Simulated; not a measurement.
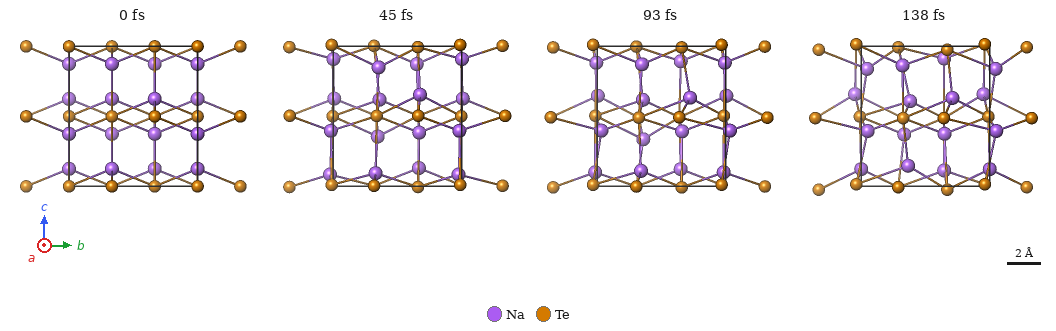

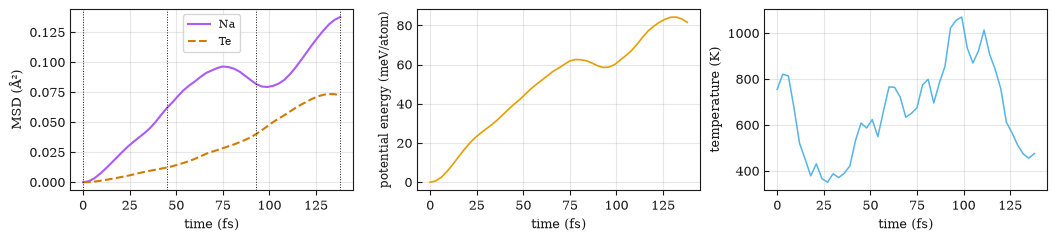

A Born-Oppenheimer molecular dynamics run of an 18-atom cell of Na₂Te (set up in Fm-3m), 138 fs long. Frames and the history of the run. A ball-and-stick model of the reduced simulation cell, seen along the a axis. Bonds to atoms that aren't drawn are left out. Lengths and directions refer to the drawn axes.

Level of theory: DFT PBE, scalar-relativistic, plane waves, PAW. Settings: plane-wave cutoff 420 eV; k-point mesh 2 × 2 × 1; Fermi-Dirac smearing 0.0689 eV; volume 1.02 times that of the reference crystal; Langevin thermostat (NVT); set temperature 800 K; time step 3 fs; friction 0.02 per fs.

Q: What do the frames and curves show?

A: In the second half of the run the atoms are, in the root-mean-square, this far from where they began (common drift taken out): Na 0.32 Å, Te 0.23 Å. The run lasts only 138 fs, too short to tell vibration from diffusion. Over the second half the temperature averages 765 K (spread ±187 K). The potential energy is still drifting at the end, so the run hasn't reached equilibrium. The potential energy in the second half lies on average 69.1 meV per atom above the first frame. The mean pressure there is 0.9 GPa.

Time and hardware: the PBE dynamics run behind this (18 atoms in its input) took 91 s (wall time) on 4 threads of Intel Xeon 6975P-C (Granite Rapids), with a peak memory of 1.1 GiB. The command was `dft run input.yaml --threads 4 --pin off --max-ram 5120MiB --backend cpu --events-out ev --progress --plain --runs-dir out`. The host was shared, and the program was a development build.
